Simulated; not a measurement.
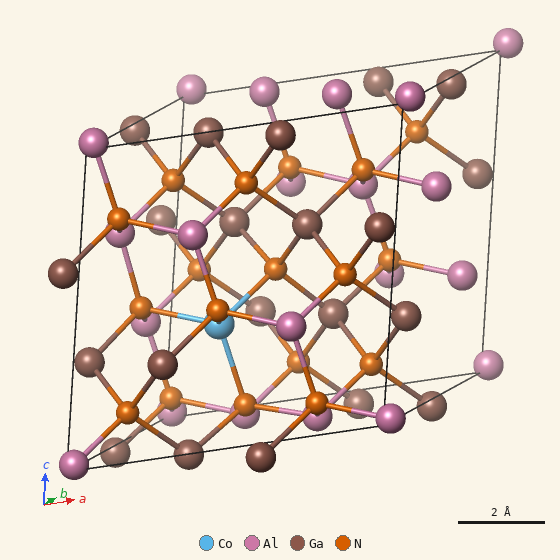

Shown here is a ball-and-stick view of the crystal, taken slightly off an axis. The outline marks the supercell. The host is AlGaN2, in a cell of 36 sites, and the cell carries a charge of -1.

> Describe the defect.

Cobalt on an aluminium site (a substitutional impurity). It is bonded to four N in a tetrahedral arrangement at about 2.0 Å.

All computed values are from the program, DFT PBE, scalar-relativistic, plane waves, PAW. Settings: E_cut = 420 eV, k-grid 2×2×2, Gaussian smearing of 0.01 eV, collinear spins.

> Does the defect leave unpaired spin?

Yes, a net moment of 3.0 μB per cell in this solution.

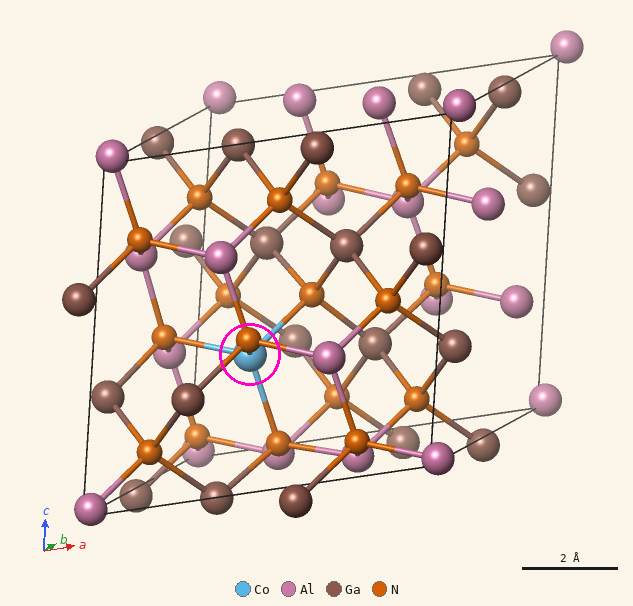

The same cell with a ring at the defect's site.

The atoms were relaxed in the host's cell with the program, DFT PBE, scalar-relativistic, plane waves, PAW.

Timing: a run of the PBE relaxation behind this (36 atoms in its input) needed 84 s of wall time on 4 threads of Arm Neoverse V1, with a peak memory of 1.5 GiB. The machine was shared, and the program was a development build.
